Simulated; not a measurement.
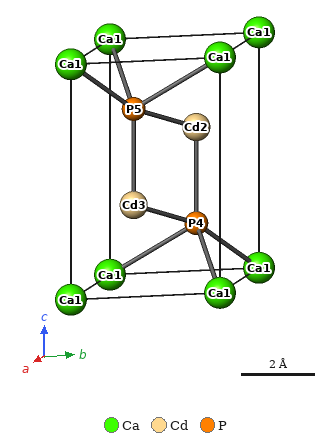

**Figure 1.** The structure as given in the input (ball-and-stick view of the cell of the calculation, seen slightly off an axis; atoms are numbered from 1 in the order of the input). An atom can appear more than once, as a periodic image.

**Two runs on CaCd$_{2}$P$_{2}$**

System: CaCd$_{2}$P$_{2}$ (P-3m1, 5 atoms in the cell).
Method of run 1: DFT, r2SCAN, plane waves, PAW, no spin polarisation.

The structure derives from an entry of the Crystallography Open Database. The geometry comes from this level: r2SCAN (a point of a series of strains). Text and figures count atoms from 1; the logs count them from 0 in places.

### The input, run 1
```yaml
crystal:
  lattice:
    - [4.2883000901, 0.0, 0.0]
    - [-2.144150045, 3.7137768171, 0.0]
    - [0.0, 0.0, 6.6251653162]
  atoms:
    - { symbol: Ca, position: [0.0, 0.0, 0.0] }
    - { symbol: Cd, position: [0.3333333333, 0.6666666667, 0.6430290302] }
    - { symbol: Cd, position: [0.6666666667, 0.3333333333, 0.3569709698] }
    - { symbol: P, position: [0.3333333333, 0.6666666667, 0.2349226939] }
    - { symbol: P, position: [0.6666666667, 0.3333333333, 0.7650773061] }
kpoints:
  mp_grid: { grid: [12, 12, 4] }
  band_path:
    path:
      - [0.0, 0.0, 0.0]
      - [0.5, 0.0, 0.0]
      - [0.3333333333, 0.3333333333, 0.0]
      - [0.0, 0.0, 0.5]
      - [0.5, 0.0, 0.5]
      - [0.3333333333, 0.3333333333, 0.5]
      - [-0.078125, 0.039063, 0.0]
      - [0.0, 0.0, 0.135417]
    npoints: 1
hamiltonian:
  xc: r2scan
scf:
  occupations: { method: fixed }
  n_extra_bands: 5
output:
  forces: true
  stress: true
  eigenvalues: true
```

Launched with:
```bash
dft run input.yaml --threads 4 --pin off --max-ram 4608MiB --backend cpu --events-out ev --progress --plain --runs-dir out
```

Hardware: 4 threads of Arm Neoverse V1, 24 GiB of memory available, shared host.

### Output, shortened to warnings, some set-up lines, iterations and results (run 1)
```
Basis set: ecut = 500 eV, 2683 PW (Γ), exchange–correlation on 128×128×200 points (64 copies of the dense FFT grid, shifted against one another)
Symmetry: 12 space group operations
k-points: 69 of 576
Initial density: superposition of atomic densities (neutral atoms: chi_scale 0, normalization atom), corrected by the library's trained network
[...]
SCF iter   1: F=—  HF=-19879.767453 eV  |F-HF|=—  |Δ(HF+E_count)|=         —  Δρ=6.04e-3  dr2=3.80e-2  dr2_τ=3.25e-2  ethr=1.77e-3  ⟨swp⟩=5.1  Hψ=8273  notcnv=0  defer=190
SCF iter   2: F=—  HF=-19879.837823 eV  |F-HF|=—  |Δ(HF+E_count)|=   7.04e-2  Δρ=3.30e-3  dr2=8.09e-3  dr2_τ=7.10e-4  ethr=6.33e-5  ⟨swp⟩=3.3  Hψ=4770  notcnv=0  defer=206
SCF iter   3: F=—  HF=-19879.838000 eV  |F-HF|=—  |Δ(HF+E_count)|=   1.77e-4  Δρ=8.60e-4  dr2=5.61e-4  dr2_τ=4.31e-5  ethr=1.35e-5  ⟨swp⟩=3.7  Hψ=4145  notcnv=0  defer=206
SCF iter   4: F=—  HF=-19879.838172 eV  |F-HF|=—  |Δ(HF+E_count)|=   1.72e-4  Δρ=2.01e-4  dr2=4.12e-5  dr2_τ=3.27e-6  ethr=9.35e-7  ⟨swp⟩=2.5  Hψ=4264  notcnv=0  defer=206
SCF iter   5: F=—  HF=-19879.838188 eV  |F-HF|=—  |Δ(HF+E_count)|=   1.64e-5  Δρ=5.25e-5  dr2=2.93e-6  dr2_τ=1.61e-7  ethr=6.87e-8  ⟨swp⟩=2.0  Hψ=3518  notcnv=0  defer=206
SCF iter   6: F=—  HF=-19879.838189 eV  |F-HF|=—  |Δ(HF+E_count)|=   1.15e-6  Δρ=1.18e-5  dr2=1.58e-7  dr2_τ=1.13e-8  ethr=4.88e-9  ⟨swp⟩=2.1  Hψ=3811  notcnv=0  defer=206
SCF iter   7: F=-19879.838189 eV  HF=-19879.838189 eV  |F-HF|=7.14e-9  |Δ(HF+E_count)|=   3.28e-8  Δρ=3.48e-6  dr2=1.29e-8  dr2_τ=5.88e-10  ethr=1.67e-10  ⟨swp⟩=14.2  …
SCF 1 converged in 7 iterations: F = -19879.838189 eV  dr2 = 1.29e-8
NSCF: frozen V_eff on 8 k-points
SCF converged after 7 iterations
Free energy (F): -19879.838189 eV
Harris-Foulkes:  -19879.838189 eV  (|F-HF|=7.14e-9)
Internal energy: -19879.838189 eV  (E = F + TS)
E sigma→0 (E₀):  -19879.838189 eV
Fermi energy:    10.392661 eV
--- Per-component energies (eV) ---
  E_band       = -1064.448428
  E_kinetic    = 1432.479372
  E_local      = -8418.429598  (includes V_loc(G=0)·N_el)
  E_nonlocal   = 197.588530
  E_hartree    = 3844.014147
  E_xc         = -593.845858
  E_vxc        = -820.658166  (∫ρ·V_xc dr)
  E_paw        = -10225.470842  (= ΣΔE_a)
  E_vpaw       = -1195.570620  (= ΣTr[D̂ρ^β])
  E_aug_tail   = 0.000008  (compensation charges beyond the density's cutoff)
  E_vtau       = 52.117891  (kinetic-family band-sum trace: ∫τ·v_τ [+ j·A + Jᵃ·Aᵃ] dr)
  E_ewald      = -6114.642056
  E_core_change = -1.531891  (= ΣΔE_core)
  E_smearing   = -0.000000  (= −TS)
  E_closure    = 0.000000  (closes the sum)
  Σ components = -19879.838189   (vs F -19879.838189, Δ=0.00e0)
--- Forces (eV/Å), atoms counted from 1 ---
  atom   1  Ca     0.00000000     0.00000000     0.00000000
  atom   2  Cd     0.00000000    -0.00000000     0.00217350
  atom   3  Cd    -0.00000000     0.00000000    -0.00217350
  atom   4  P      0.00000000    -0.00000000     0.00469630
  atom   5  P     -0.00000000     0.00000000    -0.00469630
  max |Σ_I F_I| component: 1.85e-17 eV/Å
--- Stress (GPa, compression-positive) ---
        2.424457       0.000000       0.000000
        0.000000       2.424457      -0.000000
        0.000000      -0.000000       6.685837
  P = ⅓ Tr σ = 3.8449 GPa (38.449 kbar)
```

For run 2 the input was changed thus:
```diff
-  xc: r2scan
+  xc: pbe
-  occupations: { method: fixed }
+  occupations: { method: fermi_dirac, width: 0.02 }
```

Predict how the results change.

The total energies belong to different methods, so their difference says nothing on which is more stable or more accurate. The gap on the mesh goes from 1.22 to 0.86 eV. The pressure goes from 3.84 to 4.76 GPa. The largest force goes from 0.005 to 0.136 eV/Å. The functional changes from r2SCAN to PBE. The number of SCF iterations is the same. The default cutoff goes from 500 to 420 eV with the change. The plane waves at Γ go from 2683 to 2057. On the same kind of shared host run 2 took about 0.4 times as long.

### Output, shortened to warnings, some set-up lines, iterations and results (run 2)
```
Basis set: ecut = 420 eV, 2057 PW (Γ), exchange–correlation on 60×60×90 points (8 copies of the dense FFT grid, shifted against one another)
Symmetry: 12 space group operations
k-points: 69 of 576
Initial density: superposition of atomic densities (neutral atoms: chi_scale 0, normalization atom), corrected by the library's trained network
[...]
SCF iter   1: F=—  HF=-19839.938361 eV  |F-HF|=—  |Δ(HF+E_count)|=         —  Δρ=2.00e-3  dr2=8.59e-3  ethr=1.77e-3  ⟨swp⟩=10.1  Hψ=11615  notcnv=0
SCF iter   2: F=—  HF=-19839.936965 eV  |F-HF|=—  |Δ(HF+E_count)|=   1.40e-3  Δρ=1.02e-3  dr2=1.37e-3  ethr=1.43e-5  ⟨swp⟩=2.8  Hψ=4687  notcnv=0  defer=54
SCF iter   3: F=—  HF=-19839.936728 eV  |F-HF|=—  |Δ(HF+E_count)|=   2.37e-4  Δρ=3.22e-4  dr2=1.02e-4  ethr=2.29e-6  ⟨swp⟩=2.0  Hψ=3585  notcnv=0  defer=54
SCF iter   4: F=—  HF=-19839.936724 eV  |F-HF|=—  |Δ(HF+E_count)|=   4.27e-6  Δρ=1.04e-4  dr2=1.07e-5  ethr=1.70e-7  ⟨swp⟩=2.0  Hψ=3494  notcnv=0  defer=54
SCF iter   5: F=—  HF=-19839.936710 eV  |F-HF|=—  |Δ(HF+E_count)|=   1.39e-5  Δρ=2.91e-5  dr2=9.85e-7  ethr=1.78e-8  ⟨swp⟩=2.0  Hψ=3591  notcnv=0  defer=54
SCF iter   6: F=—  HF=-19839.936710 eV  |F-HF|=—  |Δ(HF+E_count)|=   2.53e-7  Δρ=1.01e-5  dr2=1.37e-7  ethr=1.64e-9  ⟨swp⟩=2.4  Hψ=4191  notcnv=0  defer=54
SCF iter   7: F=-19839.936710 eV  HF=-19839.936710 eV  |F-HF|=7.59e-9  |Δ(HF+E_count)|=   8.07e-8  Δρ=2.10e-6  dr2=7.38e-9  ethr=1.67e-10  ⟨swp⟩=9.5  Hψ=10413  notcnv=0
SCF 1 converged in 7 iterations: F = -19839.936710 eV  dr2 = 7.38e-9
NSCF: frozen V_eff on 8 k-points
SCF converged after 7 iterations
Free energy (F): -19839.936710 eV
Harris-Foulkes:  -19839.936710 eV  (|F-HF|=7.59e-9)
Internal energy: -19839.936710 eV  (E = F + TS)
E sigma→0 (E₀):  -19839.936710 eV
Fermi energy:    10.948336 eV
--- Per-component energies (eV) ---
  E_band       = -1004.314185
  E_kinetic    = 1431.390543
  E_local      = -8414.373969  (includes V_loc(G=0)·N_el)
  E_nonlocal   = 197.153343
  E_hartree    = 3839.227001
  E_xc         = -617.042069
  E_vxc        = -740.555331  (∫ρ·V_xc dr)
  E_paw        = -10161.649528  (= ΣΔE_a)
  E_vpaw       = -1156.383117  (= ΣTr[D̂ρ^β])
  E_aug_tail   = 0.000025  (compensation charges beyond the density's cutoff)
  E_ewald      = -6114.642056
  E_smearing   = -0.000000  (= −TS)
  E_closure    = -0.000000  (closes the sum)
  Σ components = -19839.936710   (vs F -19839.936710, Δ=0.00e0)
--- Forces (eV/Å), atoms counted from 1 ---
  atom   1  Ca     0.00000000     0.00000000     0.00000000
  atom   2  Cd     0.00000000    -0.00000000     0.02801456
  atom   3  Cd    -0.00000000     0.00000000    -0.02801456
  atom   4  P      0.00000000    -0.00000000    -0.13593127
  atom   5  P     -0.00000000     0.00000000     0.13593127
  max |Σ_I F_I| component: 4.63e-17 eV/Å
--- Stress (GPa, compression-positive) ---
        3.499354       0.000000       0.000000
        0.000000       3.499354      -0.000000
        0.000000       0.000000       7.268028
  P = ⅓ Tr σ = 4.7556 GPa (47.556 kbar)
```

### The two runs side by side

| quantity | run 1 | run 2 |
| --- | --- | --- |
| outcome | converged | converged |
| free energy per atom (eV) | −3975.9676 | −3967.9873 |
| gap on the mesh (eV) | 1.22 | 0.86 |
| pressure (GPa) | 3.84 | 4.76 |
| largest force (eV/Å) | 0.005 | 0.136 |
| SCF iterations | 7 | 7 |
| irreducible k-points | 69 | 69 |
| plane waves at Γ | 2683 | 2057 |
| wall time (shared host) | 12 s | 4.8 s |
